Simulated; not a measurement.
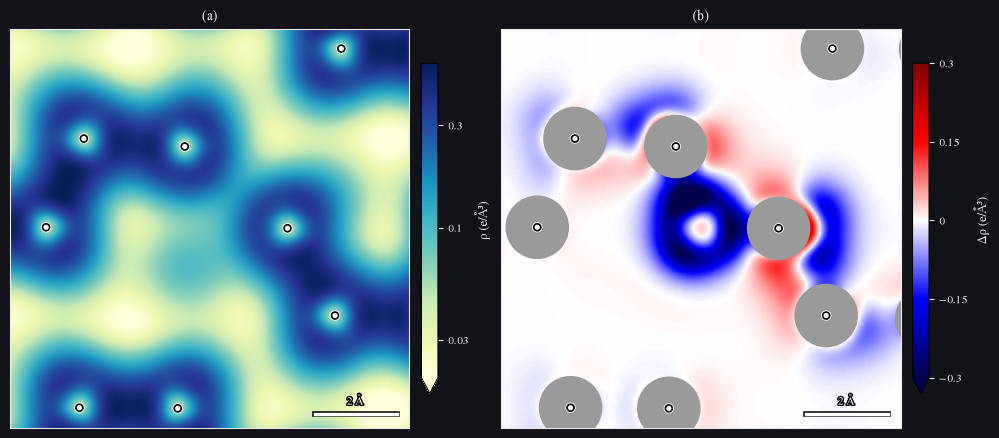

A point defect in Si, in a 32-site supercell (relaxed): (a) valence pseudo-density and (b) its difference from the perfect crystal, on a plane through the defect site (centre) and two of its neighbours; periodic copies of the defect may show near the edges. Circles mark nuclei; grey discs cover the cores in (b).

Host space group P6_3/mmc; k mesh 3×3×1, Gaussian smearing of 0.05 eV; spin-polarised. Periodic copies of the defect are only 7.6 Å apart, so its states may overlap. The defect started at one place with small seeded moments; other sites and spin states weren't tried.

Level of theory: DFT PBE, scalar-relativistic, plane waves, PAW.

**Which defect is it: a silicon vacancy, interstitial Li or interstitial H?**

A silicon vacancy: the site holds no atom, and the density that its bonds or shells gave is missing. Counted by group (filled d shells left out), the cell holds 4 valence electrons fewer than the perfect one, and no moment.

Run times: 2.3 min (neutral defect) and 2.9 s (perfect supercell), on 4 threads of Arm Neoverse V2 (shared host).
